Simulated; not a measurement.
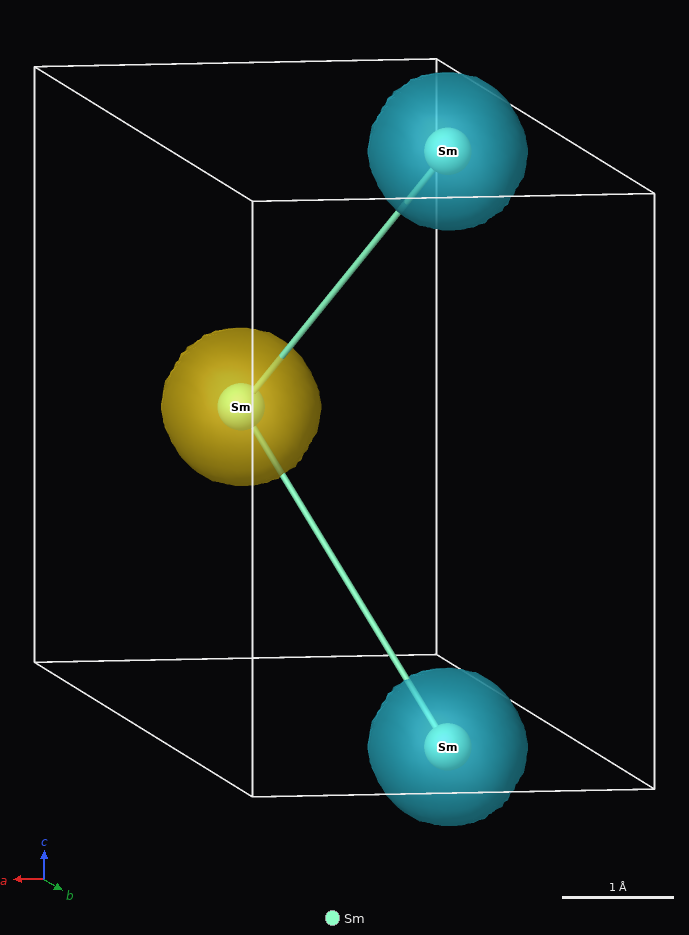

The picture shows: Sm. Isosurfaces of the magnetisation density (up minus down) at +0.8 (yellow) and −0.8 e/Å³ (cyan), seen at an oblique angle. Sticks mark near contacts.

Space group P6₃/mmc (the run itself found P-6m2); the SCF solution may not be the lowest one; no Hubbard U on the f states and no spin–orbit coupling; the program warned that another magnetic order may lie lower; spin-polarised.

The calculation used an electronic-structure code, Kohn-Sham DFT of a periodic cell, PBEsol, built-in PAW.

### Where is the spin, and how is it ordered?

The largest spin moments sit on Sm: +5.9 μB and −5.9 μB in one cell of 2 atoms: antiferromagnetic in this solution, which needn't be the ground state, with some nearest magnetic neighbours parallel and some opposed. The cell of the calculation (2 atoms) carries 0.0 μB of net spin moment.

The PBEsol single point behind this (2 atoms in its input) took 8.5 s (wall time) on 2 threads of AMD EPYC 9R45 (Zen 5), with a peak memory of 0.48 GiB. The host was shared with other jobs. The program was a development build.
